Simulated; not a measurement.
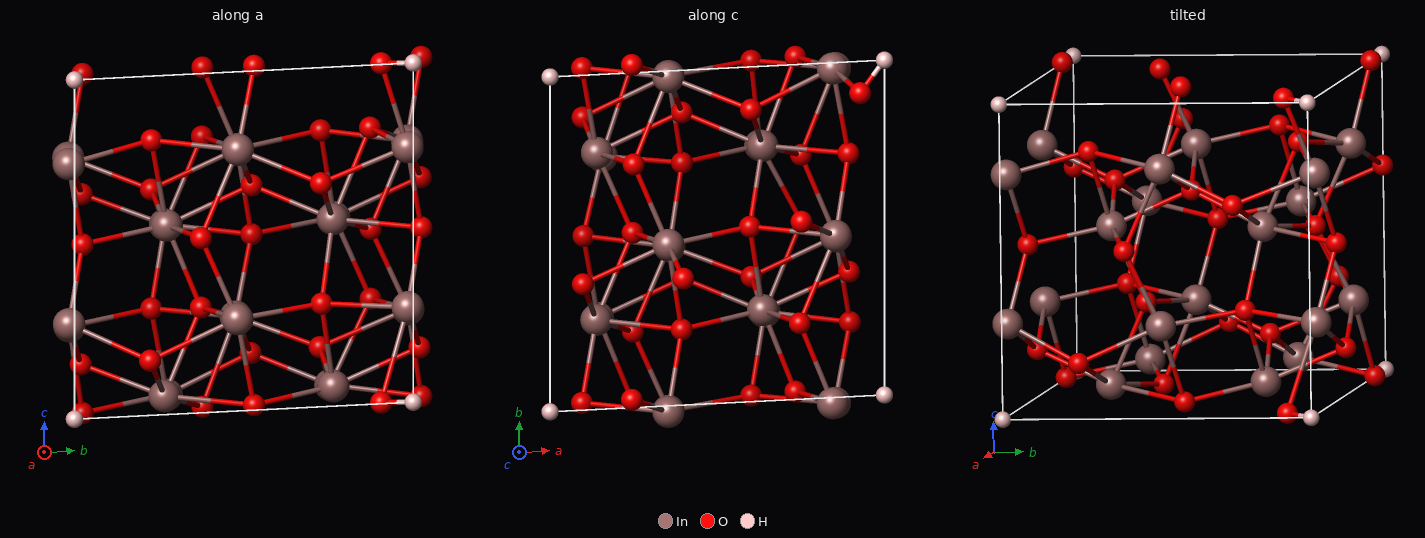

An orthographic ball-and-stick view of the structure, along the a axis, along the c axis and slightly off an axis. The lines enclose the simulation cell; boundary atoms appear with their images. Cell: a = 8.102 Å, b = 8.102 Å, c = 8.102 Å, α = 86.97°, β = 86.97°, γ = 86.97°.

In words:

- Chemical formula In$_{16}$HO$_{24}$.
- Symmetry: P1 (translations only).
- Counting shared atoms by their share gives 16 In, 1 H, 24 O, or 41 atoms.

Its origin is a structure listed in the Materials Project, repeated into a supercell with a point defect put in. The atoms were relaxed in a fixed cell with DFT PBE, scalar-relativistic, plane waves, PAW.

Time and hardware: the PBE relaxation behind this (41 atoms in its input) took 3.3 min of wall time on 8 threads of Arm Neoverse V1, with a peak memory of 2.4 GiB. The host was shared with other jobs. The program was a development build.
